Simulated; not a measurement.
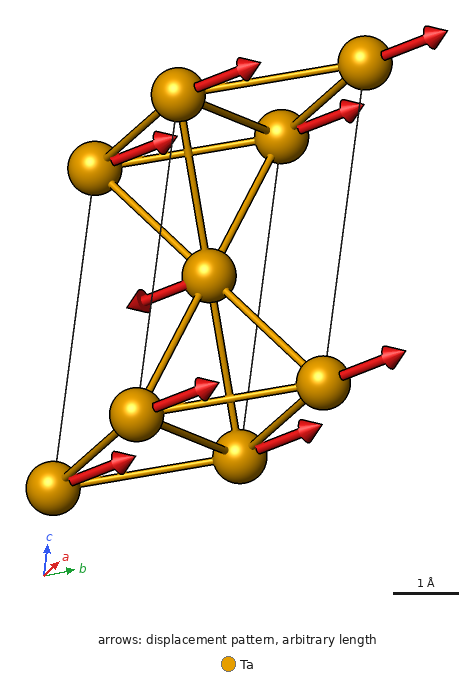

The lowest mode of crystalline Ta, space group Fm-3m (No. 225), at the zone centre of a doubled cell. The red arrows give the relative displacements of the atoms. A ball-and-stick model of the cell of the calculation, seen from a free direction.

These are results of DFT PBEsol, scalar-relativistic, plane waves, PAW, not measurements.

The input:
```yaml
crystal:
  lattice:
    - [0.0, -2.0877952336, -2.0877952336]
    - [-2.0877952336, 0.0, -2.0877952336]
    - [2.0877952336, 2.0877952336, -4.1755904672]
  atoms:
    - { symbol: Ta, position: [0.5, 0.5, 0.5] }
    - { symbol: Ta, position: [0.0, 0.0, 0.0] }
basis:
  ecutwfc: 420
kpoints:
  mp_grid: { grid: [24, 24, 24] }
hamiltonian:
  xc: pbesol
scf:
  occupations: { method: gaussian, width: 0.15 }
output:
  eigenvalues: true
phonons:
  method: fd
  supercell: [1, 1, 1]
  amplitude: 0.02
  eigenvectors: true
  dielectric: false
```

Command:
```bash
dft run input.yaml --threads 2 --pin off --max-ram 5120MiB --backend cpu --events-out ev --progress --plain --runs-dir out
```

Question: Is the structure stable against all modes at this point?

Answer: Yes: this softest mode has a real frequency, and so have all others here. That speaks for this wave vector alone: the rest of the zone isn't judged here. This is a doubly degenerate mode (one member of the set is drawn) at 36 cm⁻¹, the lowest level (the three translations aside). All motion is along [1 1 0] of the drawn cell; atoms of one kind move against one another, with no net shift of their sublattice. It changes sign from one half of the doubled cell to the other: it belongs to the zone boundary, q = (0, 0, 1/2) in the reciprocal vectors of the undoubled cell.

Run time: the PBEsol phonon run behind this took 4.9 min of wall time on 2 threads of AMD EPYC 7571, with a peak memory of 2.6 GiB. The host was shared, so the time is rough. The program was a development build.
